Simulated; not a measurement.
**Single-point calculation, with input and output: SiO$_{2}$**

System: SiO$_{2}$ (P1, 9 atoms in the cell).
Method: DFT PBE, scalar-relativistic, plane waves, PAW, no spin polarisation.

The structure derives from an entry of the Crystallography Open Database. It belongs to a series of runs on one base structure; here: all atoms moved at random, sigma 0.15 A a component. Figures and captions count atoms from 1; the log counts them from 0 in places.

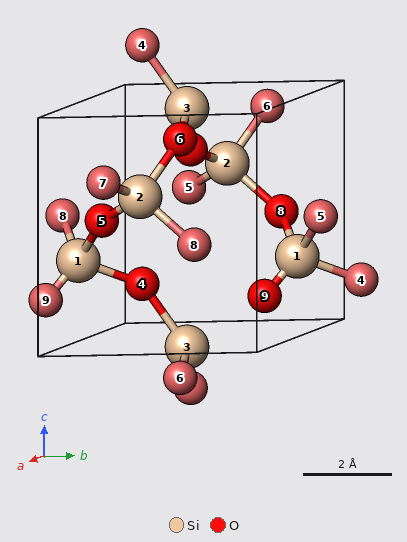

The structure (ball-and-stick view of the cell of the calculation, seen slightly off an axis; neighbours outside the cell are drawn fainter; atoms are numbered from 1 in the order of the input). An atom can appear more than once, as a periodic image.

Input
```yaml
crystal:
  lattice:
    - [5.020140861, 0.0, 0.0]
    - [-2.5100704305, 4.3475695162, 0.0]
    - [0.0, 0.0, 5.5089608471]
  atoms:
    - { symbol: Si, position: [0.4765102357, -0.0242708723, 0.3297274101] }
    - { symbol: Si, position: [1.0239727507, 0.4759161279, 0.6649581192] }
    - { symbol: Si, position: [0.5003129429, 0.4815238937, -0.0380379617] }
    - { symbol: O, position: [0.43847545, 0.2529713768, 0.2218823108] }
    - { symbol: O, position: [0.7509338643, 0.1922465676, 0.5316255098] }
    - { symbol: O, position: [0.8675969081, 0.5969320435, 0.8815250902] }
    - { symbol: O, position: [0.2375512994, 0.3935117544, 0.7552212456] }
    - { symbol: O, position: [0.1460426787, 0.7719042809, 0.4757377835] }
    - { symbol: O, position: [0.5586038702, 0.8592648275, 0.1773604924] }
basis:
  ecutwfc: 420
kpoints:
  mp_grid: { grid: [6, 6, 4] }
hamiltonian:
  xc: pbe
scf:
  occupations: { method: gaussian, width: 0.05 }
output:
  forces: true
  stress: true
  eigenvalues: true
```

Launch command:
```bash
dft run input.yaml --threads 2 --pin off --max-ram 5120MiB --backend cpu --events-out ev --progress --plain --runs-dir out
```

The program's output
```
Engine: dft, x86_64-unknown-linux-gnu
Pseudopotentials: kind: paw
Pseudopotential: Si, paw, valence charge 4, recommended cutoff 420 eV (normal), Si.paw
Pseudopotential: O, paw, valence charge 6, recommended cutoff 420 eV (normal), O.paw
Functional definition: PBE
  parameter kappa = 0.804
  parameter beta = 0.06672455060314922
  exchange = pbe_x(kappa = kappa, mu = beta*pi^2/3)
  correlation = pbe_c(beta = beta)
Crystal: 9 atoms, lattice volume = 120.235 Å³
Basis set: ecut = 420 eV, 2365 PW (Γ), exchange–correlation on 72×72×80 points (8 copies of the dense FFT grid, shifted against one another)
Bands: 33, of which v1, the nominal top of the filled ones, is band 24 counted from 1 (23 counted from 0)
Symmetry: 1 space group operations
Space group: P1 (ITA 1), of the structure as read, at distance tolerance 4.9e-5 Å
k-points: 76 of 144 (time reversal used)
Non-local potential: Si, projectors of the file, l = 0: 2, l = 1: 2, l = 2: 2
Non-local potential: O, projectors of the file, l = 0: 2, l = 1: 2, l = 2: 1
PAW form: soft (Blöchl's): semilocal exchange-correlation on the pseudo side does not see the compensation charge
PAW one-centre angular grid: Si, 110 points (default); XC on 64 Gauss nodes
PAW one-centre angular grid: O, 110 points (default); XC on 64 Gauss nodes
Initial density: superposition of atomic densities (neutral atoms: chi_scale 0, normalization atom), corrected by the library's trained network
Initial wavefunctions: pseudopotential atomic-orbital guess
Functional: x = pbe(κ = 0.804, μ = 0.2195149727645171), c = pbe(β = 0.06672455060314922)
SCF iter   1: F=—  HF=-5311.993874 eV  |F-HF|=—  |Δ(HF+E_count)|=         —  Δρ=3.86e-3  dr2=1.07e-2  ethr=1.77e-3  ⟨swp⟩=6.8  Hψ=14238  notcnv=0  defer=87
preconditioner: auto → Resta (q_TF=auto, 2.341 Å⁻¹)  ε∞=3.2  [insulator: Δε(μ)=3.747 eV  Ē_g=15.882 eV  σ=0.050 eV  W_gap=1.00  n_scr=22 (ndim 8)  ℏωp=23.5 eV  f_vac=0.144  D(μ)=0.00/eV (n_scr^D=0)  ε∞_Penn≈3.2]
SCF iter   2: F=—  HF=-5311.997183 eV  |F-HF|=—  |Δ(HF+E_count)|=   3.31e-3  Δρ=1.95e-3  dr2=2.31e-3  ethr=2.23e-5  ⟨swp⟩=2.4  Hψ=4669  notcnv=0  defer=304
SCF iter   3: F=—  HF=-5311.998805 eV  |F-HF|=—  |Δ(HF+E_count)|=   1.62e-3  Δρ=7.84e-4  dr2=6.87e-4  ethr=4.81e-6  ⟨swp⟩=2.0  Hψ=3496  notcnv=0  defer=228
automatic band count: iteration 3 solves 32 bands in place of 33: the levels show a gap, and the empty bands left out lie too high to hold charge; the band table lists the bands solved (type scf.n_extra_bands for more)
SCF iter   4: F=—  HF=-5311.998874 eV  |F-HF|=—  |Δ(HF+E_count)|=   6.81e-5  Δρ=1.91e-4  dr2=4.82e-5  ethr=1.43e-6  ⟨swp⟩=2.0  Hψ=3417  notcnv=0  defer=228
SCF iter   5: F=—  HF=-5311.998875 eV  |F-HF|=—  |Δ(HF+E_count)|=   1.12e-6  Δρ=9.85e-5  dr2=9.87e-6  ethr=1.00e-7  ⟨swp⟩=2.0  Hψ=3520  notcnv=0  defer=228
SCF iter   6: F=—  HF=-5311.998876 eV  |F-HF|=—  |Δ(HF+E_count)|=   1.03e-6  Δρ=3.41e-5  dr2=1.10e-6  ethr=2.06e-8  ⟨swp⟩=2.0  Hψ=3965  notcnv=0  defer=228
SCF iter   7: F=-5311.998876 eV  HF=-5311.998876 eV  |F-HF|=1.13e-7  |Δ(HF+E_count)|=   4.44e-7  Δρ=8.68e-6  dr2=9.19e-8  ethr=2.08e-10  ⟨swp⟩=10.8  Hψ=13388  notcnv=0
SCF 1 converged in 7 iterations: F = -5311.998876 eV  dr2 = 9.19e-8
  greatest PAW one-centre occupation: 0.895 electrons in one spin orbital (limit 2), on the O atom at site 8 (counted from 0), in its partial waves of l = 0
```

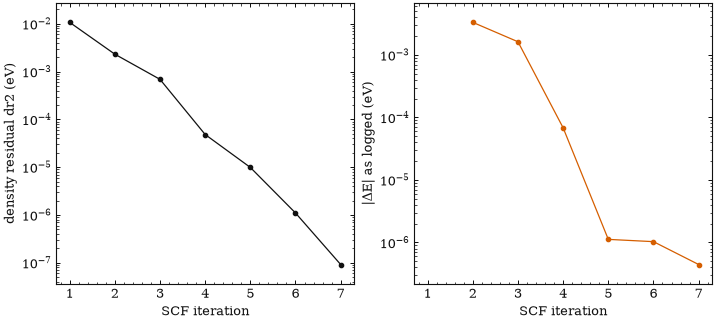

Convergence of the self-consistent field: density residual dr2 and size of the energy change against the SCF iteration. The residual falls at every step.

```
SCF converged after 7 iterations
Free energy (F): -5311.998876 eV
Harris-Foulkes:  -5311.998876 eV  (|F-HF|=1.13e-7)
Internal energy: -5311.998876 eV  (E = F + TS)
E sigma→0 (E₀):  -5311.998876 eV
Fermi energy:    4.480635 eV
--- Per-component energies (eV) ---
  E_band       = -227.279670
  E_kinetic    = 1214.544716
  E_local      = -3145.509077  (includes V_loc(G=0)·N_el)
  E_nonlocal   = 371.428514
  E_hartree    = 1138.666863
  E_xc         = -614.030116
  E_vxc        = -712.419135  (∫ρ·V_xc dr)
  E_paw        = -2496.434421  (= ΣΔE_a)
  E_vpaw       = -232.674704  (= ΣTr[D̂ρ^β])
  E_aug_tail   = 0.015522  (compensation charges beyond the density's cutoff)
  E_ewald      = -1780.680878
  E_smearing   = -0.000000  (= −TS)
  E_closure    = 0.000000  (closes the sum)
  Σ components = -5311.998876   (vs F -5311.998876, Δ=0.00e0)
--- Forces (eV/Å), atoms counted from 1 ---
  atom   1  Si   -25.80942258    19.70618522    31.91571001
  atom   2  Si   -13.07072375     4.21188864    -5.59250079
  atom   3  Si     3.55327277     0.59248979     5.35537734
  atom   4  O     -3.30467650     3.88688293    -4.58039578
  atom   5  O     -0.22896006    -1.76346788     0.35110837
  atom   6  O     -2.10893732    -0.91631989     0.29593404
  atom   7  O     11.76023001    -2.01672611     5.74677925
  atom   8  O      1.36408044    -0.59832311     0.81038821
  atom   9  O     27.84510341   -23.10253200   -34.30229135
  max |Σ_I F_I| component: 1.09e-4 eV/Å
--- Stress (GPa, compression-positive) ---
       39.686354     -23.519050     -20.530775
      -23.519060      10.254418      18.602201
      -20.530774      18.602160      30.116868
  P = ⅓ Tr σ = 26.6859 GPa (266.859 kbar)
--- Band table (eV; the first three rows and the last of 76) ---
  k-point 0: bands = ["-18.5548", "-16.9099", "-15.5689", "-14.9593", "-14.4815", "-14.2975", "-7.0569", "-5.2189", "-3.9428", "-3.1291", "-2.8417", "-2.3101", "-1.7480", "-1.5710", "-0.6381", "-0.3106", "-0.1282", "0.2001", "0.7976", "1.2087", "1.5360", "1.9709", "2.1766", "2.4901", "6.3297", "8.8216", "9.8604", "10.3913", "11.6294", "12.0745", "12.5398", "13.7607"]
  k-point 1: bands = ["-18.5421", "-16.9265", "-15.6024", "-14.9958", "-14.3888", "-14.2966", "-7.2756", "-4.9319", "-3.8881", "-3.2425", "-2.8886", "-2.1909", "-1.7470", "-1.4816", "-0.7736", "-0.2946", "-0.1049", "0.2472", "0.7218", "1.0950", "1.3306", "2.0277", "2.2160", "2.5751", "6.6769", "8.8155", "9.7161", "10.4667", "11.5763", "12.0969", "12.5142", "13.4861"]
  k-point 2: bands = ["-18.5291", "-16.9437", "-15.6343", "-15.0201", "-14.3119", "-14.2932", "-7.4528", "-4.7144", "-3.7477", "-3.3502", "-2.9798", "-2.0757", "-1.7125", "-1.3856", "-0.9619", "-0.3475", "-0.0154", "0.3613", "0.5387", "0.9778", "1.2299", "2.0755", "2.2591", "2.6165", "7.0551", "8.8504", "9.4829", "10.5420", "11.4842", "12.0464", "12.8131", "13.1836"]
  k-point 75: bands = ["-18.4597", "-16.8329", "-15.7665", "-15.1514", "-14.3771", "-14.3245", "-6.6984", "-5.2852", "-4.0927", "-2.8415", "-2.6395", "-2.1219", "-1.8715", "-1.7449", "-0.7467", "-0.4396", "-0.0903", "0.4059", "0.6890", "0.8099", "1.1765", "1.9787", "2.1339", "2.5959", "7.3845", "8.7517", "10.0584", "10.9176", "11.4421", "12.5200", "12.8615", "13.3010"]
```

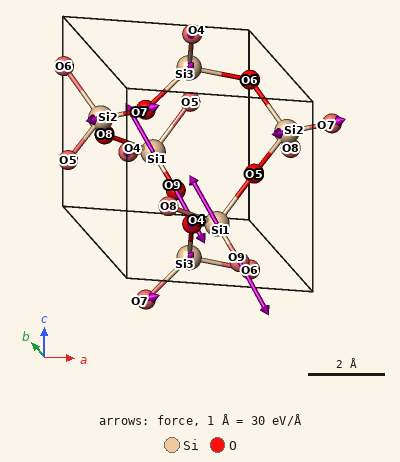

Forces on the atoms as pink arrows (ball-and-stick view of the cell of the calculation, seen at an oblique angle; neighbours outside the cell are drawn fainter; atoms are numbered from 1 in the order of the input); the smallest are left out. The largest act on O9 (49.86 eV/Å); Si1 (45.53 eV/Å). The geometry is not a stationary point of this energy.

Results in brief

```tsv
quantity	value
outcome	converged
space group (tolerance 0.01 Å)	P1 (1)
electrons treated	48
free energy	−5311.9989 eV
Fermi energy	4.481 eV
gap on the k-point mesh	3.70 eV
pressure	26.69 GPa
largest force (length of the vector)	49.857 eV/Å
hardware	2 threads of Intel Xeon (Granite Rapids), 32 GiB of memory available, shared host
wall time	6.3 s (CPU time 12 s)
peak memory	0.54 GiB
```
